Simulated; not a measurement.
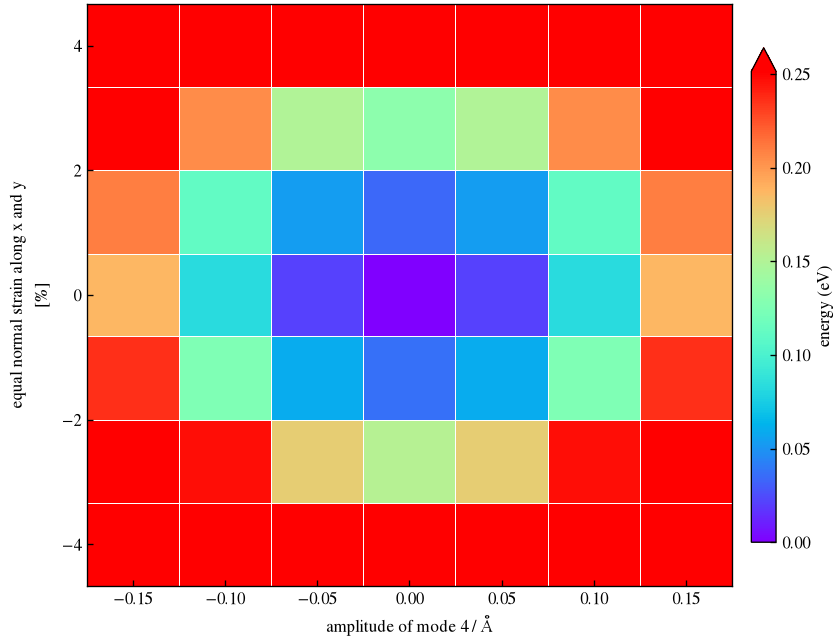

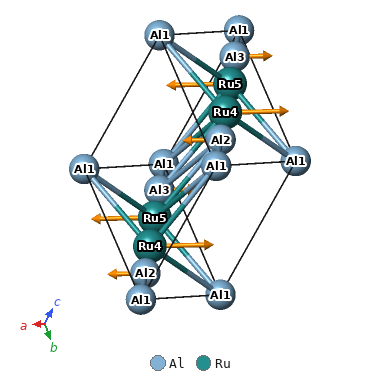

Energy landscape of Al3Ru2 (I4/mmm, No. 139; 5 atoms in the cell). The energy is mapped over a normal mode and a strain (zone-centre modes of the 5-atom cell of this scan) (x along [1 0 0], y along [0 1 0], z along [0 0 1] of the conventional cell). Coordinates scanned: (1) amplitude of mode 4 (145 cm⁻¹), largest displacement in the unstrained cell; (2) equal normal strain along x and y. Nothing is relaxed (the pattern is fixed in fractional coordinates). The scan uses a 7 × 7 grid; 28 points were computed and 21 follow by symmetry. Points are written as (first, second). Energies are in eV per cell, from the lowest grid point. Level of theory: DFT PBEsol, scalar-relativistic, plane waves, PAW. Settings: cutoff 420 eV, k-mesh 18×18×18, gaussian smearing 0.15 eV, no spin polarisation.

The picture shows one coloured cell a grid point, one colour for all values above the top of the scale. The second picture is the structure at the lowest point

### Describe this landscape.

The lowest grid point is at (0.00 Å, 0.00 %). No other kind of well shows on this grid. The highest grid point, (−0.15 Å, −4.00 %), lies 0.579 eV above the lowest.

Grid values (eV):

| second ↓, first → | −0.15 | −0.10 | −0.05 | 0.00 | 0.05 | 0.10 | 0.15 |
| --- | --- | --- | --- | --- | --- | --- | --- |
| 4.00 | 0.438 | 0.354 | 0.303 | 0.286 | 0.303 | 0.354 | 0.438 |
| 2.67 | 0.296 | 0.205 | 0.150 | 0.132 | 0.150 | 0.205 | 0.296 |
| 1.33 | 0.209 | 0.112 | 0.053 | 0.034 | 0.053 | 0.112 | 0.209 |
| 0.00 | 0.188 | 0.083 | 0.021 | 0.000 | 0.021 | 0.083 | 0.188 |
| −1.33 | 0.236 | 0.126 | 0.059 | 0.037 | 0.059 | 0.126 | 0.236 |
| −2.67 | 0.365 | 0.247 | 0.177 | 0.153 | 0.177 | 0.247 | 0.365 |
| −4.00 | 0.579 | 0.455 | 0.381 | 0.356 | 0.381 | 0.455 | 0.579 |

Each point was launched as `dft run input.yaml --threads 4 --pin off --max-ram 8192MiB --backend cpu --events-out ev --progress --plain --runs-dir out`. Time for the 28 points that were run: 28 min on 4 threads of Arm Neoverse N1, on a shared host.

PAW datasets: the set soft_1.
